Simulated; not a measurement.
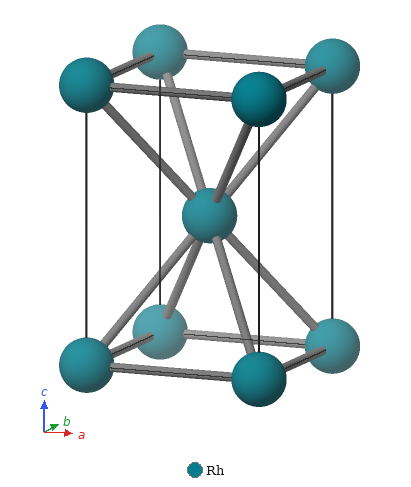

The image is a ball-and-stick drawing of a crystal, viewed slightly off an axis. Atoms at the boundary of the conventional unit cell (the box) are drawn once for each face, edge or corner they touch.

Rh, space group I4/mmm (No. 139), a = 2.62 Å, b = 2.62 Å, c = 3.99 Å, α = 90.00°, β = 90.00°, γ = 90.00°.

Method used: DFT PBEsol, scalar-relativistic, plane waves, PAW. It ran with a cutoff energy of 420 eV, k-points about 0.13 Å⁻¹ apart, Gaussian smearing of 0.15 eV, no spin polarisation.

> What is the electronic character?

A metal: bands cross the Fermi level.

> What is the pressure at this volume?

The computed pressure is -3.6 GPa (stretched: it would shrink). The stress isn't hydrostatic: its largest component is 16.4 GPa in size.

It derives from a structure as deposited in the Crystallography Open Database. The cell was then strained or its atoms displaced on purpose. The program was used for an electronic-structure calculation on it.

The PBEsol single point behind this took 7.8 s of wall time on one thread of Intel Xeon Platinum 8375C (Ice Lake), with a peak memory of 0.47 GiB. The host was shared with other jobs. The program was a development build.
